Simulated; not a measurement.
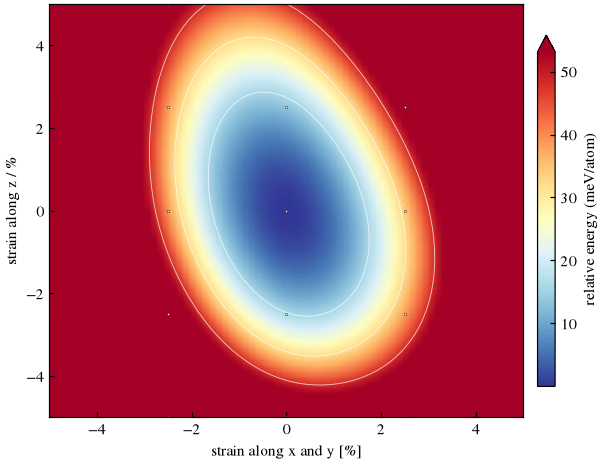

W₃N₄ (Pm-3m, No. 221; 7 atoms in the cell). The cell is strained homogeneously, by one strain along x and y and another along z, with fractional coordinates fixed (x, y and z along the cube axes). Coordinates scanned: (1) strain along x and y; (2) strain along z. Grid: 5 × 5 points. Points are written as (first, second). Energies: meV/atom, counted from the lowest grid point. Method: DFT PBE, scalar-relativistic, plane waves, PAW. Settings: cutoff 420 eV, k-mesh 10×10×10, gaussian smearing 0.15 eV, no spin polarisation.

The picture shows a smooth colour map with a few white contour lines, dots at the grid points, one colour for all values above the top of the scale. Between grid points the surface is interpolated.

Q: Estimate the clamped-ion elastic constants that this map fixes.

A: With the cell volume of 74.9 Å³, the curvatures of the interpolated surface at its minimum give C₁₁ + C₂₂ + 2C₁₂ ≈ 1700 GPa, C₃₃ ≈ 700 GPa and C₁₃ + C₂₃ ≈ 320 GPa (clamped ions, Cartesian axes of the cell). A stretch of 1 % along z with free sides (kept equal in x and y) would change the in-plane lengths by about −0.18 %.
